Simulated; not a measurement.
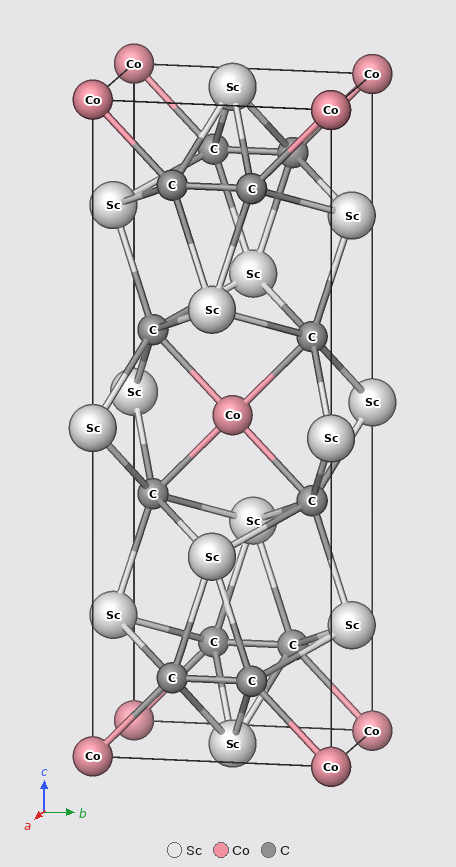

Structure drawing (ball-and-stick), viewed slightly off an axis. Thin lines show the conventional unit cell, with boundary atoms drawn in all their periodic places.

The composition is Sc₃CoC₄.

Which atoms are bonded to Co?

Answer. Each Co has four C in a square planar arrangement.

What extended units do the bonds make?

Answer. The bonds build a three-dimensional framework.

Origin of the cell: a structure as deposited in the Crystallography Open Database. Earlier steps of the study, as a rule a relaxation of our own, may have changed the cell and positions, so they can lie some per cent off the listed ones. The program was used for an electronic-structure calculation on it.

Timing: the run behind this (8 atoms in its input) took 37 s of wall time on 2 threads of Arm Neoverse V2, with a peak memory of 0.77 GiB. The host was shared, so the time is rough. The program was a development build.
